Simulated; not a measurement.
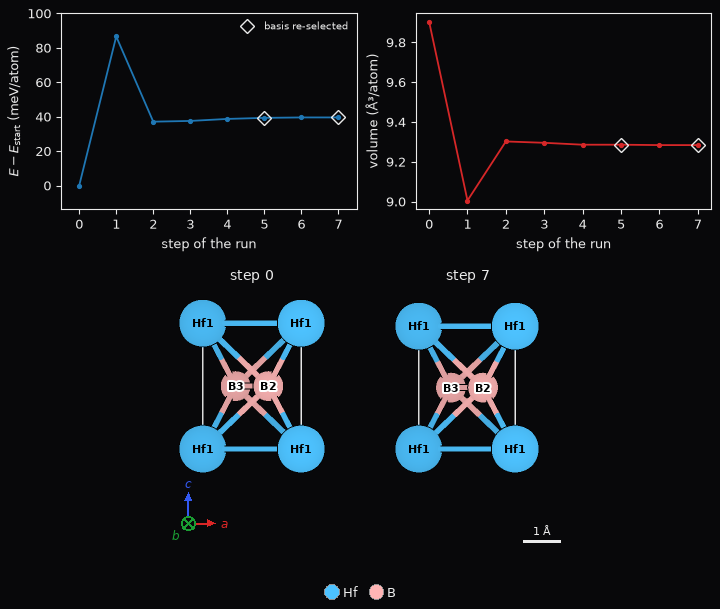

First and last geometry of a relaxation of a crystal of HfB2 (set up in P6/mmm), with the history of the run. A ball-and-stick model of the cell of the calculation, seen along the b axis.

The run lets cell and atoms move.

Method: Kohn-Sham DFT of a periodic cell, PBE, built-in PAW.

The input:
```yaml
crystal:
  lattice:
    - [3.14, 0.0, 0.0]
    - [-1.57, 2.7193197679, 0.0]
    - [0.0, 0.0, 3.48]
  atoms:
    - { symbol: Hf, position: [0.0, 0.0, 0.0] }
    - { symbol: B, position: [0.6666666667, 0.3333333333, 0.5] }
    - { symbol: B, position: [0.3333333333, 0.6666666667, 0.5] }
hamiltonian:
  xc: pbe
  pseudopotentials: { kind: paw }
kpoints:
  mp_grid: { grid: [10, 10, 8] }
scf:
  occupations: { method: fermi_dirac, width: 0.05 }
output:
  forces: true
  stress: true
  eigenvalues: true
  write_density: true
  write_potential: true
  elf: true
  volumetric_format: npy
relax:
  f_tol: 0.01
  max_steps: 40
  cell: { stress_tol: 0.05, p_target: 20.0 }
```

Command:
```bash
dft run input.yaml --threads 2 --pin off --max-ram 5632MiB --backend cpu --events-out ev --progress --plain --runs-dir out
```

**Read the history and describe the run.**

It converged. The energy rises by 39.6 meV per atom in 5 accepted moves (7 points after the start). With the target pressure of 20 GPa, the enthalpy E + pV changes by −37.9 meV per atom. All forces vanish by symmetry, so only the cell relaxes. Pressure: 1.38 GPa at the start and 20.00 GPa at the end. The SCF was repeated twice at an unchanged geometry on a basis and grid sized afresh for the cell, which shifted the energy by 0.6 meV per atom at most. No atom moves by more than 0.005 Å relative to the cell. Cell: a = b 3.140 → 3.077 Å (−2.0 %), c 3.480 → 3.397 Å (−2.4 %). Volume −6.3 %. Near-neighbour distances that change, for instance: Hf1–Hf1 3.480 → 3.397 Å, Hf1–Hf1 (another image) 3.140 → 3.077 Å, Hf1–B2 2.513 → 2.458 Å, B2–B3 1.813 → 1.776 Å. The space group stays P6/mmm (No. 191). Cost: 13 s on 2 threads of Intel(R) Xeon(R) Platinum 8259CL CPU @ 2.50GHz (Skylake/Cascade Lake), with other jobs on the host, peak memory 0.39 GiB.
